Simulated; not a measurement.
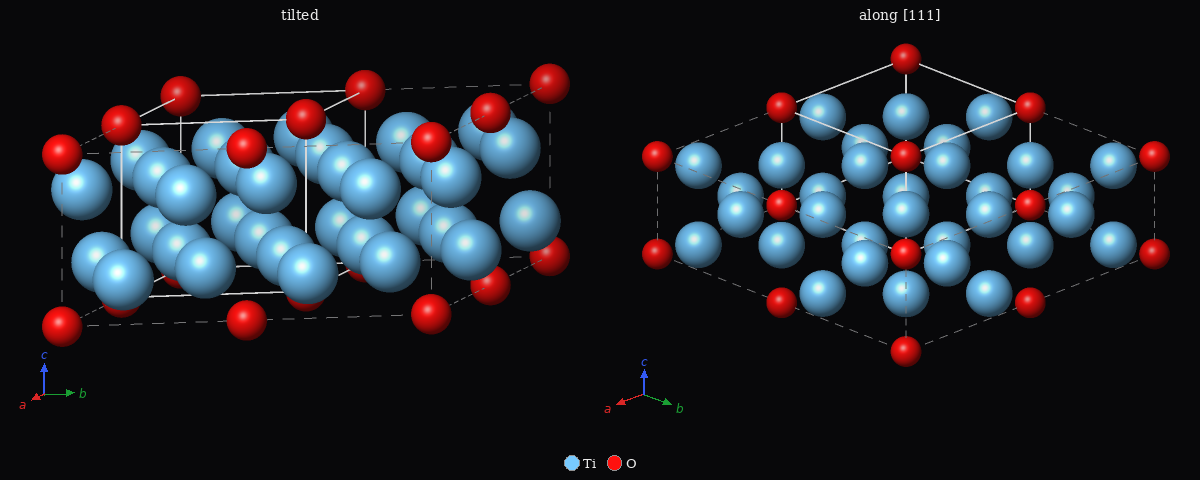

Spheres-only drawing of the structure, looking slightly off an axis and along [111]. The solid frame is a single conventional unit cell within a 2×2×1 block. Cell: a = 5.103 Å, b = 5.103 Å, c = 4.726 Å, α = 90.00°, β = 90.00°, γ = 120.00°.

- The structure is one of Ti$_{6}$O.
- Space group P-31m (No. 162), lattice primitive hexagonal.
- Counting shared atoms by their share gives 6 Ti, 1 O, or 7 atoms.

It goes back to a structure as deposited in the Crystallography Open Database. The structure drawn was relaxed with DFT r2SCAN, scalar-relativistic, plane waves, PAW.

Timing: a run of the r2SCAN cell relaxation behind this took 9.5 min of wall time on 2 threads of Intel Xeon at 2.5 GHz (Skylake/Cascade Lake). Shared host; development build.
